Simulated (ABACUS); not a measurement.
# Geometry relaxation, with input and output: KCl (part 1 of 2)

System: KCl (Fm-3m, 2 atoms in the cell).
Method: Kohn-Sham DFT of a periodic cell, TPSS, SG15 ONCV 1.2 PBE, no spin polarisation (ABACUS 3.10.1).

The structure derives from an entry of the Crystallography Open Database.

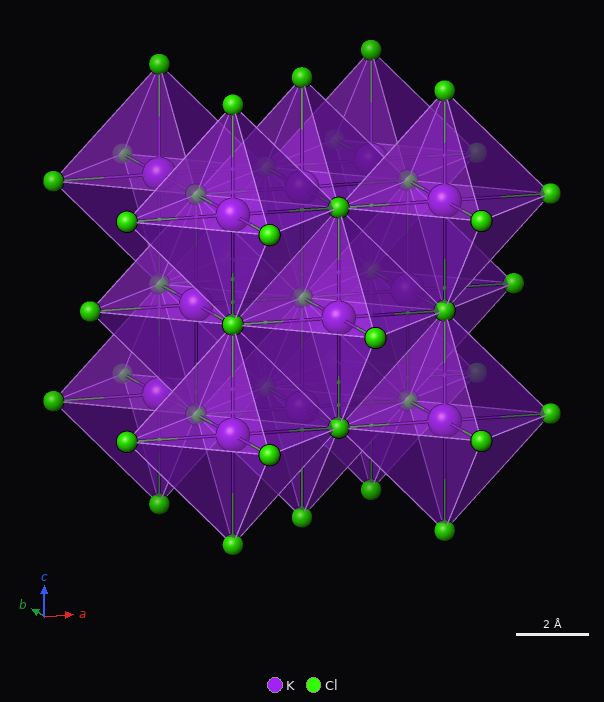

**Figure 1.** The input geometry (polyhedral view of the cell 4 times as large as that of the calculation, set on its symmetry axes, seen slightly off an axis; polyhedra are completed across the faces of the cell).

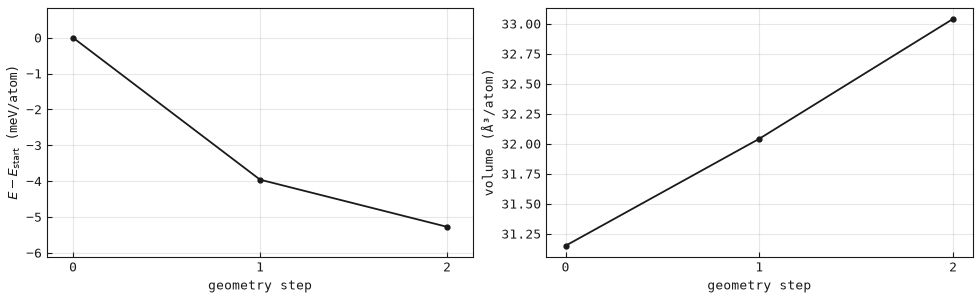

**Figure 2.** Progress of the relaxation, step by step (steps are counted from 0).

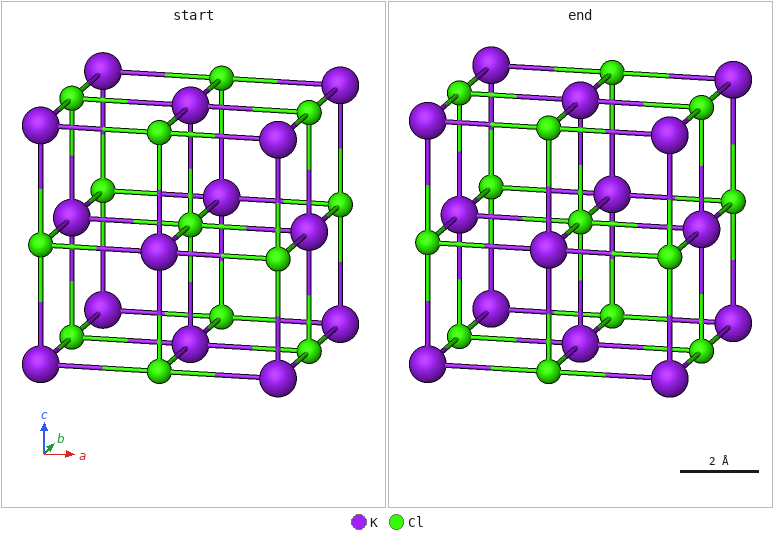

**Figure 3.** Before (left) and after (right) the relaxation, at one scale (ball-and-stick view of the cell 4 times as large as that of the calculation, set on its symmetry axes, seen slightly off an axis). Over 2 geometry steps the energy falls by 5.3 meV per atom. All forces vanish by symmetry, so only the cell relaxes. The pressure goes from 0.97 to −0.03 GPa. No atom moves by more than 0.005 Å relative to the cell. The drawn cell changes as follows: a = b = c 6.293 → 6.418 Å (+2.0 %); the volume changes by +6.1 %. Among the contacts that change: K1–Cl2 3.146 → 3.209 Å. The space group stays Fm-3m (No. 225). (Atoms are counted from 1 in the order of the input.)

These pictures come from the run below.

## Input
```
INPUT_PARAMETERS
suffix              KCl
calculation         cell-relax
basis_type          pw
pseudo_dir          ./
latname             fcc
symmetry            1
dft_functional      MGGA_X_TPSS+MGGA_C_TPSS
ecutwfc             86
pseudo_rcut         10
nspin               1
nbands              12
ks_solver           dav
smearing_method     fd
smearing_sigma      0.00367493
scf_thr             1e-08
scf_nmax            100
mixing_type         broyden
mixing_beta         0.7
cal_force           1
cal_stress          1
mixing_tau          1
relax_nmax          60
force_thr_ev        0.01
relax_method        cg
out_stru            1
stress_thr          1
kpar                4
```

## File STRU
```
ATOMIC_SPECIES
K 39.0983 K_ONCV_PBE-1.2.upf
Cl 35.4500 Cl_ONCV_PBE-1.2.upf

LATTICE_CONSTANT
11.8919331187

ATOMIC_POSITIONS
Direct

K
0.0
1
0.0000000000 0.0000000000 0.0000000000 1 1 1

Cl
0.0
1
0.5000000000 0.5000000000 0.5000000000 1 1 1
```

## File KPT
```
K_POINTS
0
Gamma
4 4 4 0 0 0
```

Command:
```bash
OMP_NUM_THREADS=1 mpirun -np 4 abacus > log
```

## Log
```
ABACUS v3.10.1

               Atomic-orbital Based Ab-initio Computation at UStc

 ------------------------------------------------------------------------------------

 READING GENERAL INFORMATION
                           global_out_dir = OUT.KCl/
                           global_in_card = INPUT
                               pseudo_dir = ./
                              orbital_dir =
                                    DSIZE = 4
                                    GSIZE = 1

 READING UNITCELL INFORMATION
                                    ntype = 2
                  lattice constant (Bohr) = 11.8919
              lattice constant (Angstrom) = 6.29294

 READING ATOM TYPE 1
                               atom label = K
                      L=0, number of zeta = 1
                      L=1, number of zeta = 1
                      L=2, number of zeta = 1
             number of atom for this type = 1

 READING ATOM TYPE 2
                               atom label = Cl
                      L=0, number of zeta = 1
                      L=1, number of zeta = 1
                      L=2, number of zeta = 1
             number of atom for this type = 1

                        TOTAL ATOM NUMBER = 2
DIRECT COORDINATES
    atom                   x                   y                   z     mag                  vx                  vy                  vz
taud_K1            0.0000000000        0.0000000000        0.0000000000  0.0000        0.0000000000        0.0000000000        0.0000000000
taud_Cl1            0.5000000000        0.5000000000        0.5000000000  0.0000        0.0000000000        0.0000000000        0.0000000000

                          Volume (Bohr^3) = 420.434
                             Volume (A^3) = 62.3018

 Lattice vectors: (Cartesian coordinate: in unit of a_0)
                 -0.5                  +0                +0.5
                   +0                +0.5                +0.5
                 -0.5                +0.5                  +0
 Reciprocal vectors: (Cartesian coordinate: in unit of 2 pi/a_0)
                   -1                  -1                  +1
                   +1                  +1                  +1
                   -1                  +1                  -1
 The esolver type has been set to : ksdft_pw

                PAO radial cut off (Bohr) = 10

 Read in pseudopotential file is K_ONCV_PBE-1.2.upf
                     pseudopotential type = NC
          exchange-correlation functional = PBE
                 nonlocal core correction = 0
                        valence electrons = 9
                                     lmax = 2
                           number of zeta = 0
                     number of projectors = 6
                           L of projector = 0
                           L of projector = 0
                           L of projector = 1
                           L of projector = 1
                           L of projector = 2
                           L of projector = 2
 XC functional updated to : MGGA_X_TPSS+MGGA_C_TPSS
          exchange-correlation functional = MGGA_X_TPSS+MGGA_C_TPSS
                PAO radial cut off (Bohr) = 10

 Read in pseudopotential file is Cl_ONCV_PBE-1.2.upf
                     pseudopotential type = NC
          exchange-correlation functional = PBE
                 nonlocal core correction = 0
                        valence electrons = 7
                                     lmax = 1
                           number of zeta = 0
                     number of projectors = 4
                           L of projector = 0
                           L of projector = 0
                           L of projector = 1
                           L of projector = 1
 XC functional updated to : MGGA_X_TPSS+MGGA_C_TPSS
          exchange-correlation functional = MGGA_X_TPSS+MGGA_C_TPSS
     initial pseudo atomic orbital number = 0

 SETUP THE ELECTRONS NUMBER
             electron number of element K = 9
       total electron number of element K = 9
            electron number of element Cl = 7
      total electron number of element Cl = 7
            AUTOSET number of electrons:  = 16
                           occupied bands = 8
                                   NBANDS = 12
                                   NLOCAL = 18

%%%%%%%%%%%%%%%%%%%%%%%%%%%%%%%%%%%%%%%%%%%%%%%%%%%%%%%%%%%%%%%%%%%%%%%%%%%%%%%%%%%%%%%%%%%%%%%%%%%%%%%%%%
 Warning: the number of valence electrons in pseudopotential > 1 for K: [Ar] 4s1
 Pseudopotentials with additional electrons can yield (more) accurate outcomes, but may be less efficient.
 If you're confident that your chosen pseudopotential is appropriate, you can safely ignore this warning.
%%%%%%%%%%%%%%%%%%%%%%%%%%%%%%%%%%%%%%%%%%%%%%%%%%%%%%%%%%%%%%%%%%%%%%%%%%%%%%%%%%%%%%%%%%%%%%%%%%%%%%%%%%

 SETUP THE PLANE WAVE BASIS
 energy cutoff for charge/potential (unit:Ry) = 344
            fft grid for charge/potential = [ 50, 50, 50 ]
                        fft grid division = [ 1, 1, 1 ]
        big fft grid for charge/potential = [ 50, 50, 50 ]
                                     nbxx = 125000
                                     nrxx = 125000

 SETUP PLANE WAVES FOR CHARGE/POTENTIAL
                    number of plane waves = 45239
                         number of sticks = 1663

 PARALLEL PW FOR CHARGE/POTENTIAL
     PROC   COLUMNS(POT)             PW
        1           1663          45239
 --------------- sum -------------------
        1           1663          45239
                            number of |g| = 414
                                  max |g| = 1232
                                  min |g| = 0

----------- Double Check Mixing Parameters Begin ------------
mixing_type: broyden
mixing_beta: 0.7
mixing_gg0: 1
mixing_gg0_min: 0.1
mixing_ndim: 8
----------- Double Check Mixing Parameters End ------------

 LATTICE VECTORS: (CARTESIAN COORDINATE: IN UNIT OF A0)
                 -0.5                  +0                +0.5
                   +0                +0.5                +0.5
                 -0.5                +0.5                  +0
                       right hand lattice = 1
                                   NORM_A = 0.707107
                                   NORM_B = 0.707107
                                   NORM_C = 0.707107
                           ALPHA (DEGREE) = 60
                           BETA  (DEGREE) = 60
                           GAMMA (DEGREE) = 60

 The lattice vectors have been changed (STRU_SIMPLE.cif)

(for optimal symmetric configuration:)
                             BRAVAIS TYPE = 3
                     BRAVAIS LATTICE NAME = 03. Cubic F (face-centered)
                                    ibrav = 3
                                    IBRAV = 3
                                  BRAVAIS = FACE CENTERED CUBIC
                       LATTICE CONSTANT A = 1
Original cell was already a primitive cell.
                        ROTATION MATRICES = 48
              PURE POINT GROUP OPERATIONS = 48
                   SPACE GROUP OPERATIONS = 48
                              POINT GROUP = O_h
               POINT GROUP IN SPACE GROUP = O_h

 SETUP K-POINTS
                                    nspin = 1
                   Input type of k points = Monkhorst-Pack(Gamma)
                                   nkstot = 64
                       right hand lattice = 1
(for reciprocal lattice: )
                             BRAVAIS TYPE = 2
                     BRAVAIS LATTICE NAME = 02. Cubic I (body-centered)
                                    ibrav = 2
                       right hand lattice = 1
(for k-lattice: )
                             BRAVAIS TYPE = 2
                     BRAVAIS LATTICE NAME = 02. Cubic I (body-centered)
                                    ibrav = 2
                       right hand lattice = 1
                        ROTATION MATRICES = 48
                               nkstot_ibz = 8
K-POINTS REDUCTION ACCORDING TO SYMMETRY
     IBZ    DIRECT_X    DIRECT_Y    DIRECT_Z  WEIGHT  ibz2bz
       1  0.00000000  0.00000000  0.00000000  0.0156       0
       2  0.25000000  0.25000000  0.25000000  0.1250       1
       3  0.50000000  0.50000000  0.50000000  0.0625       2
       4  0.25000000  0.25000000  0.00000000  0.0938       5
       5  0.50000000  0.50000000  0.25000000  0.3750       6
       6  0.50000000  0.25000000  0.25000000  0.1875       7
       7  0.50000000  0.50000000  0.00000000  0.0469      10
       8  0.50000000  0.25000000 -0.25000000  0.0938      27

                               nkstot now = 8
[... K-POINTS DIRECT COORDINATES: 8 rows ...]

           k-point number in this process = 2
       minimum distributed K point number = 2
[... stars of the k points ...]

[... K-POINTS CARTESIAN COORDINATES: 2 rows ...]

[... K-POINTS DIRECT COORDINATES: 2 rows ...]

 SETUP PLANE WAVES FOR WAVE FUNCTIONS
     energy cutoff for wavefunc (unit:Ry) = 86
              fft grid for wave functions = [ 50, 50, 50 ]
                    number of plane waves = 6081
                         number of sticks = 439

 PARALLEL PW FOR WAVE FUNCTIONS
     PROC   COLUMNS(POT)             PW
        1            439           6081
 --------------- sum -------------------
        1            439           6081

 SETUP NONLOCAL PSEUDOPOTENTIALS IN PLANE WAVE BASIS
 K non-local projectors:
 projector 1 L=0
 projector 2 L=0
 projector 3 L=1
 projector 4 L=1
 projector 5 L=2
 projector 6 L=2
 Cl non-local projectors:
 projector 1 L=0
 projector 2 L=0
 projector 3 L=1
 projector 4 L=1
      TOTAL NUMBER OF NONLOCAL PROJECTORS = 26

 Init Non-Local PseudoPotential table :
 Init Non-Local-Pseudopotential done.

                                     npwx = 5769

 -------------------------------------------
 STEP OF RELAXATION : 1
 -------------------------------------------
                                 init_chg = atomic

 PW ALGORITHM --------------- ION=   1  ELEC=   1--------------------------------

 Density error is 0.160629129469
                          Error Threshold = 0.01
----------------------------------------------------------
     Energy           Rydberg                 eV
----------------------------------------------------------
 E_KohnSham     -87.2373383138       -1186.9248794210
 E_Harris       -88.0147937522       -1197.5027033245
 E_Fermi        0.2314350854         3.1488358781
----------------------------------------------------------

 PW ALGORITHM --------------- ION=   1  ELEC=   2--------------------------------

 Density error is 0.0120367287361
                          Error Threshold = 0.00100393205918
----------------------------------------------------------
     Energy           Rydberg                 eV
----------------------------------------------------------
 E_KohnSham     -87.3132353737       -1187.9575118971
 E_Harris       -87.0593847483       -1184.5036969514
 E_Fermi        0.1832034483         2.4926107895
----------------------------------------------------------

 PW ALGORITHM --------------- ION=   1  ELEC=   3--------------------------------

 Density error is 0.00182839141164
                          Error Threshold = 7.52295546007e-05
----------------------------------------------------------
     Energy           Rydberg                 eV
```
